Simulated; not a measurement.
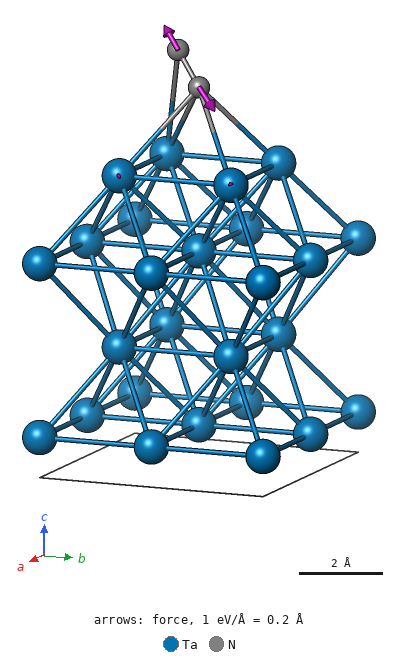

Starting geometry of a slab of composition Ta8N (cut from the Fm-3m phase) with the computed forces as purple arrows. A ball-and-stick model of the cell of the calculation, outlined in the plane, without the vacuum (origin shifted), seen slightly off an axis.

Case: 1 N2 a cell, tilted, over a Ta atom of a lower plane. The slab is the (1 0 0) face of Ta with N2 on it. 8 atoms are held fixed.

Computed with an electronic-structure code, DFT PBE+D3(BJ), scalar-relativistic, plane waves, PAW.

Input file:
```yaml
crystal:
  lattice:
    - [5.9136804077, 0.0, 0.0]
    - [0.0, 5.9136804077, 0.0]
    - [0.0, 0.0, 25.095905277]
  atoms:
    - { symbol: Ta, position: [0.25, 0.25, 0.3187771037] }
    - { symbol: Ta, position: [0.25, 0.75, 0.3187771037] }
    - { symbol: Ta, position: [0.75, 0.25, 0.3187771037] }
    - { symbol: Ta, position: [0.75, 0.75, 0.3187771037] }
    - { symbol: Ta, position: [0.5, 0.5, 0.4020895699] }
    - { symbol: Ta, position: [0.5, 0.0, 0.4020895699] }
    - { symbol: Ta, position: [0.0, 0.5, 0.4020895699] }
    - { symbol: Ta, position: [0.0, 0.0, 0.4020895699] }
    - { symbol: Ta, position: [0.75, 0.75, 0.4910020982] }
    - { symbol: Ta, position: [0.75, 0.25, 0.4910020982] }
    - { symbol: Ta, position: [0.25, 0.75, 0.4910020982] }
    - { symbol: Ta, position: [0.25, 0.25, 0.4910020982] }
    - { symbol: Ta, position: [0.0, 0.0, 0.5717591181] }
    - { symbol: Ta, position: [0.0, 0.5, 0.5717591181] }
    - { symbol: Ta, position: [0.5, 0.0, 0.5717591181] }
    - { symbol: Ta, position: [0.5, 0.5, 0.5717591181] }
    - { symbol: "N", position: [0.75, 0.75, 0.6530472795] }
    - { symbol: "N", position: [0.7024022211, 0.6362276605, 0.6858613977] }
basis:
  ecutwfc: 420
kpoints:
  mp_grid: { grid: [3, 3, 1] }
hamiltonian:
  xc: pbe
  dispersion: d3bj
scf:
  occupations: { method: gaussian, width: 0.1 }
output:
  forces: true
  eigenvalues: true
  write_density: true
  write_potential: true
  elf: true
  volumetric_format: npy
relax:
  adjacent_minimum: "off"
  f_tol: 0.04
  max_steps: 100
  constraints: [{ sites: [0, 1, 2, 3, 4, 5, 6, 7] }]
efield:
  axis: 3
  dipole_correction: true
  ramp_width: 0.04
```

Launched with:
```bash
dft run input.yaml --threads 4 --pin off --max-ram 12288MiB --backend cpu --events-out ev --progress --plain --runs-dir out
```

### What follows when this structure is relaxed?

It isn't relaxed: the largest force vector, on N17, is 3.94 eV/Å. The final displacements have little in common with the starting forces (cosine between the two patterns 0.10). After 27 accepted moves (28 points after the start) the energy has fallen by 3.637 eV per cell of the calculation. Largest force component left free by the constraints: 2.8 eV/Å at the start, 0.019 eV/Å at the end. The line search rejected the trial step at point 15 of the run, counted from 0. The largest move is that of N17, 1.61 Å at 7° to the normal (−c side). By element the largest moves are N 1.61 Å, Ta 0.65 Å. The cell stays as it was. Some distances before and after: Ta9–N17 4.067 → 2.462 Å, Ta14–N18 3.456 → 2.024 Å, Ta16–N18 3.206 → 2.046 Å, Ta13–Ta16 4.182 → 3.368 Å. New near contacts form: Ta13–Ta16 (4.18 → 3.37 Å), Ta14–N18 (3.46 → 2.02 Å). Bond angles that change, for instance: Ta13–N17–Ta16 91.4° → 159.8°, Ta14–N17–Ta15 91.4° → 159.1°, Ta14–N17–N18 110.0° → 61.4°.

Limits of the set-up: the periodic images lie only 5.9 Å apart, so the values are limited by the cell's size.

The PBE+D3(BJ) relaxation behind this (18 atoms in its input) needed 4.6 min of wall time on 4 threads of Intel Xeon 6975P-C (Granite Rapids), with a peak memory of 2.5 GiB. The host was shared with other jobs. The program was a development build.
